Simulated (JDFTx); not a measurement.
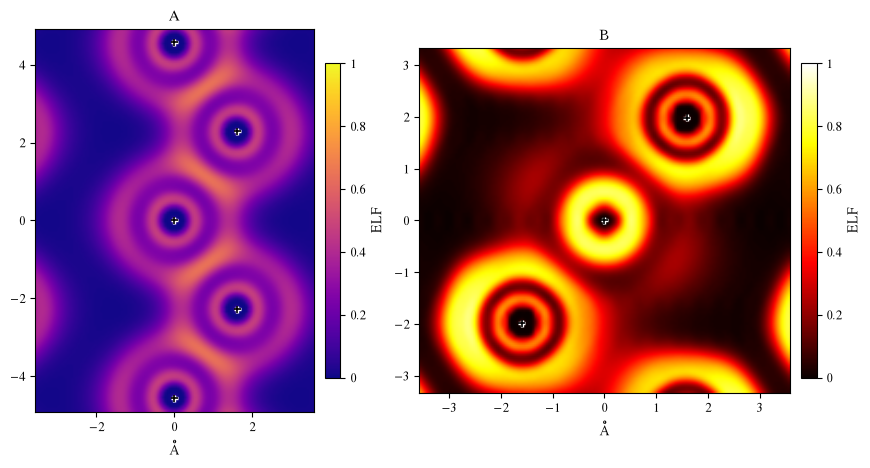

The ELF of 2 systems, each on a plane through atoms (crosses mark nuclei in the plane).

All numbers below come from Kohn-Sham DFT of a periodic cell, PBEsol, PseudoDojo-SR-PBEsol-0.4.1-standard (JDFTx 1.7.0 (patched build)).

System 1: TaSe2, the (110) plane of the conventional cell. Space group P-3m1; a structure from a database of computed crystals, not necessarily the ambient phase; not relaxed (largest force 1.0 eV/Å); computed pressure about 4 GPa in this cell.

System 2: Sn, the (110) plane of the conventional cell. Space group Fd-3m.

```yaml
crystal:
  lattice:
    - [6.46669, 0.00000, 0.00000]
    - [0.00000, 6.46669, 0.00000]
    - [0.00000, 0.00000, 6.46669]
  atoms:
    - { symbol: Sn, position: [0.25000, 0.25000, 0.25000] }
    - { symbol: Sn, position: [0.75000, 0.75000, 0.25000] }
    - { symbol: Sn, position: [0.75000, 0.25000, 0.75000] }
    - { symbol: Sn, position: [0.25000, 0.75000, 0.75000] }
    - { symbol: Sn, position: [0.00000, 0.00000, 0.00000] }
    - { symbol: Sn, position: [0.50000, 0.50000, 0.00000] }
    - { symbol: Sn, position: [0.50000, 0.00000, 0.50000] }
    - { symbol: Sn, position: [0.00000, 0.50000, 0.50000] }
```

> Match each panel to its system.

Panel A is system 2, Sn: the plane holds Sn. Sn–Sn (2.80 Å): the ELF peaks at about 0.65 between the atoms. Panel B is system 1, TaSe2: the plane holds Ta and Se. Ta–Se (2.55 Å): the ELF is about 0.45 at the midpoint.

Wall times: PBEsol single point (2 atoms), 3.4 min on one thread of Intel Xeon at 2.5 GHz (Skylake/Cascade Lake); PBEsol equation of state (3 atoms), 7.1 min on one thread of Arm Neoverse V2. Launch command of the longer: `jdftx -c 1 -i TaSe2.in -o TaSe2.out`. Each time covers all that its run computed. The hosts were shared, so the times are rough.
